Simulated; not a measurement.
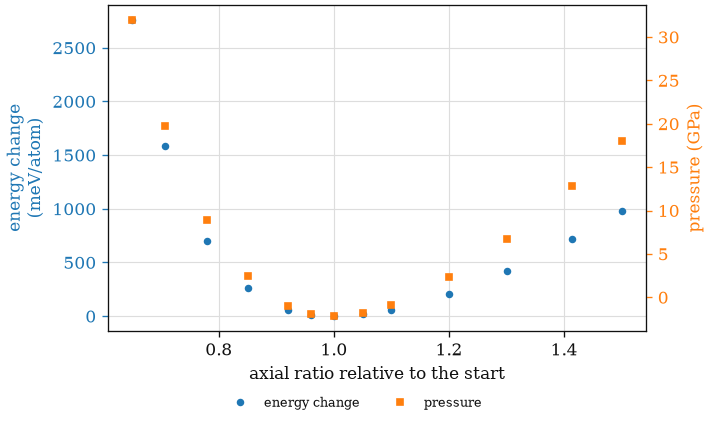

The picture above shows the energy change and pressure against relative axial ratio for YSb, space group Fm-3m (No. 225).

Starting cell:
```yaml
crystal:
  lattice:
    - [0.00000, 3.09500, 3.09500]
    - [3.09500, 0.00000, 3.09500]
    - [3.09500, 3.09500, 0.00000]
  atoms:
    - { symbol: Y, position: [0.50000, 0.50000, 0.50000] }
    - { symbol: Sb, position: [0.00000, 0.00000, 0.00000] }
```

Method: deformation of a crystal at fixed volume, lengths along the axis scaled against those across it, fractional coordinates fixed, by plane-wave density functional theory with PAW datasets, free energies less that of the undisturbed cell, pressure positive in compression; scalar-relativistic. Level: PBEsol, no spin polarisation.

- wave cutoff: 420 eV
- k mesh: 14×14×14
- occupations: Gaussian
- smearing width: 0.15 eV
- k shift: (0, 0, 0) (mesh steps)
- start: as given
- path: tetragonal
- axis direction: (0, 0, 1) (Cartesian unit vector)

Q: At which relative axial ratio is the energy change least?

A: The lowest computed point is at relative axial ratio 1.000 (0 meV/atom).

Q: What does the pressure do across the range?

A: It goes from 32.0 GPa at relative axial ratio 0.650 to 18.0 GPa at 1.500, not monotonically, with a low of −2.2 GPa at 1.000, and changes sign near 0.90 and 1.13.

Keep in mind: reference crystal is not relaxed.

Timing: 12 of the runs behind this (PBEsol single point; inputs of 2 atoms) needed 6.9 to 15 s of wall time each (median 12 s), on one thread of Arm Neoverse V1. Launch command: `dft run input.yaml --threads 1 --pin off --max-ram 2560MiB --backend cpu --events-out ev --progress --plain --runs-dir out`. The hosts were shared, so the times are rough. The program was a development build.
